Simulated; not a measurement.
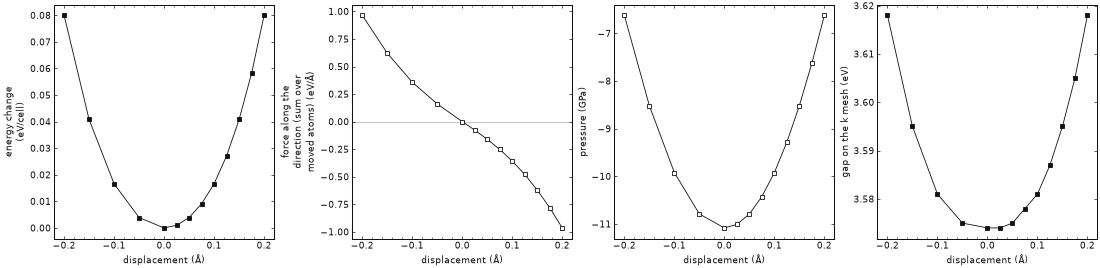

The figure shows the energy change, force along the direction (sum over moved atoms), pressure and gap on the k mesh against displacement for HfO₂, space group Fm-3m (No. 225).

The given structure:
```
CELL_PARAMETERS angstrom
0.00000 2.55750 2.55750
2.55750 0.00000 2.55750
2.55750 2.55750 0.00000
ATOMIC_POSITIONS crystal
Hf 0.00000 0.00000 0.00000
O 0.25000 0.25000 0.25000
O 0.75000 0.75000 0.75000
```

Computed with an electronic-structure code: all atoms of one element of a crystal moved along a line, all else fixed, by plane-wave density functional theory with PAW datasets, free energies less that of the undisturbed cell, pressure positive in compression; scalar-relativistic. Level: PBEsol, no spin polarisation.

wave cutoff 350 eV; k mesh 8×8×8; occupations Gaussian; smearing width 0.05 eV; k shift (0, 0, 0) (mesh steps); start as given; moved element Hf; direction (1, 0, 0) (Cartesian unit vector).

The points at displacement −0.15, −0.05, 0.1 and 0.2 follow from computed ones by symmetry.

Does the undistorted structure sit at the bottom of the curve?

Yes: the energy rises on both sides of the starting structure, which is therefore a minimum along this path.

What does the force along the direction (sum over moved atoms) do across the range?

It falls from 0.96 eV/Å at displacement −0.200 Å to −0.96 eV/Å at 0.200 Å, and changes sign near 0.000 Å.

Note: cutoff under the advised one; reference crystal is not relaxed.

Time and hardware: 9 of the runs behind this (PBEsol single point; inputs of 3 atoms) took 2.9 to 7.6 s of wall time each (median 6.8 s), on one thread of AMD EPYC (Zen 3). Launch command: `dft run input.yaml --threads 1 --pin off --max-ram 2560MiB --backend cpu --events-out ev --progress --plain --runs-dir out`. The hosts were shared, so the times are rough. The program was a development build.
